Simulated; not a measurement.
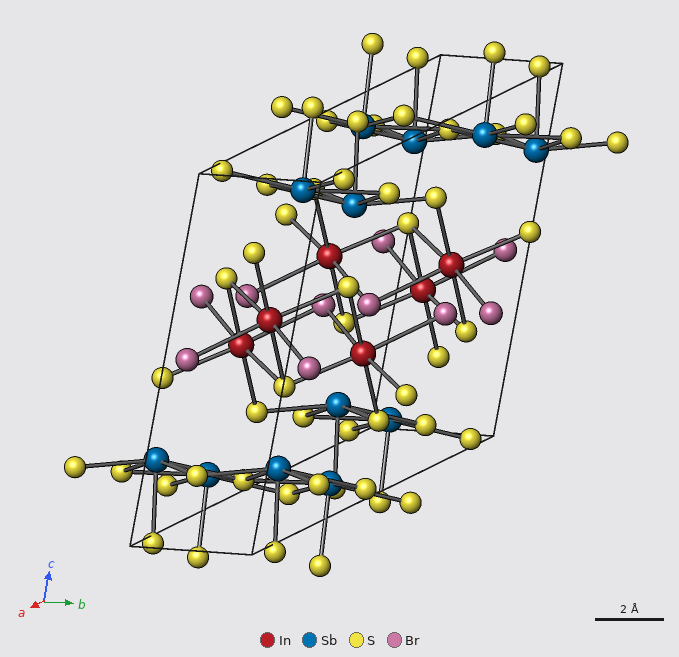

Shown here is a ball-and-stick view of the crystal, taken slightly off an axis. The lines enclose the conventional unit cell; boundary atoms appear with their images. A few atoms beyond the faces are included.

InSb2S4Br, space group C2/m (No. 12), a = 20.214 Å, b = 3.867 Å, c = 11.743 Å, α = 90.00°, β = 119.49°, γ = 90.00°. Starting structure: a structure listed in the Materials Project. Earlier steps of the study, as a rule a relaxation of our own, may have changed the cell and positions, so they can lie some per cent off the listed ones. It was run through an electronic-structure code as a DFT input.

This one geometry was computed with an electronic-structure code (DFT, plane waves, PAW) at five levels of theory: HSE06, PBE, PBE with spin-orbit coupling, r2SCAN and PBE0.

Q: Which level gives the highest pressure at this volume, and what does that say about its equilibrium volume?

A: Highest: PBE (2.3 GPa) and PBE with spin-orbit coupling (2.3 GPa), which points to the largest equilibrium volume. Lowest, with the smallest volume: HSE06 (0.1 GPa) and PBE0 (0.0 GPa). Levels within 0.5 GPa of each other can't be told apart.

Q: How does the band gap change with the level of theory?

A: PBE with spin-orbit coupling: a gap of 1.47 eV, indirect; PBE: a gap of 1.52 eV, indirect; r2SCAN: a gap of 1.78 eV, indirect; HSE06: a gap of 2.19 eV, indirect; PBE0: a gap of 2.83 eV, indirect.

Q: Collect the results in a table.

A:
| level | cutoff (eV) | k-mesh of the run's cell | gap (eV) | pressure (GPa) |
| --- | --- | --- | --- | --- |
| HSE06 | 420 | 4×4×2 | 2.19 | 0.1 |
| PBE | 420 | 8×8×4 | 1.52 | 2.3 |
| PBE with spin-orbit coupling | 420 | 8×8×4 | 1.47 | 2.3 |
| r2SCAN | 500 | 8×8×4 | 1.78 | 0.9 |
| PBE0 | 420 | 4×4×2 | 2.83 | 0.0 |

Gaps are taken on the k-mesh or band path of each run.

Time and hardware: 5 timed runs behind this (inputs of 16 atoms) took 31 s to 4.4 min of wall time each (median 40 s), on one NVIDIA H100 GPU, with 2 threads of AMD EPYC 7R13 (Zen 3). For example: PBE band structure, 31 s; r2SCAN single point, 40 s; HSE06 single point, 3.6 min; PBE0 single point, 4.4 min. Each time covers all that its run computed. The hosts were shared, and the program was a development build.
